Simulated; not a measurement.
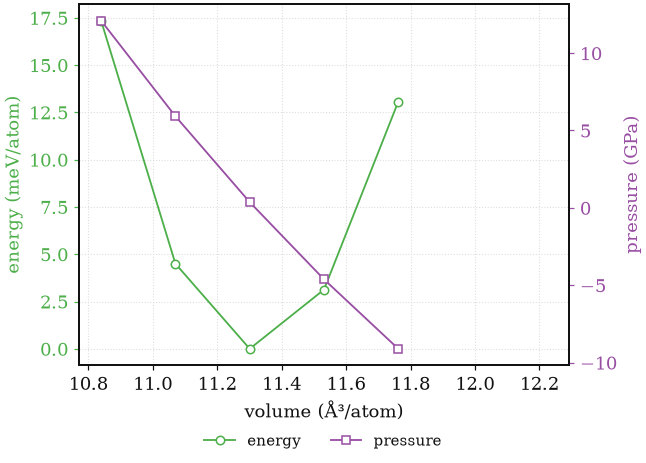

The plot gives the computed energy and pressure against volume for HfO₂, space group P2_1/c (No. 14).

Cell as given: a = 5.118 Å, b = 5.186 Å, c = 5.284 Å, α = 90.00°, β = 99.35°, γ = 90.00°; 12 atoms.

How it was computed, with an electronic-structure code: plane-wave DFT, no spin polarisation; energies at scaled volumes of the given cell, shape and fractions fixed, counted from the fit's minimum, third-order Birch-Murnaghan fit. Level: PBEsol with D3(BJ).

```
       setting        value
        k mesh        5×5×5
   occupations  Fermi–Dirac
smearing width      0.05 eV
    potentials   built-in PAW
   wave cutoff       420 eV
density cutoff      1680 eV
```

The points at volume 11.99 Å³/atom and 12.22 Å³/atom are left out of the plot. What values does the calculation give there?

```
volume (Å³/atom)  energy (meV/atom)  pressure (GPa)
           11.99              29.14          -13.15
           12.22              50.74          -16.78
```

Caveats: the atomic fractions, and in a volume scan the shape, are frozen while scaling, which makes layered, chain and framework solids too stiff.

Timing: a run of the PBEsol+D3(BJ) equation of state behind this (12 atoms in its input) took 2.2 min of wall time on 2 threads of Arm Neoverse V2. The host was shared, and the program was a development build.
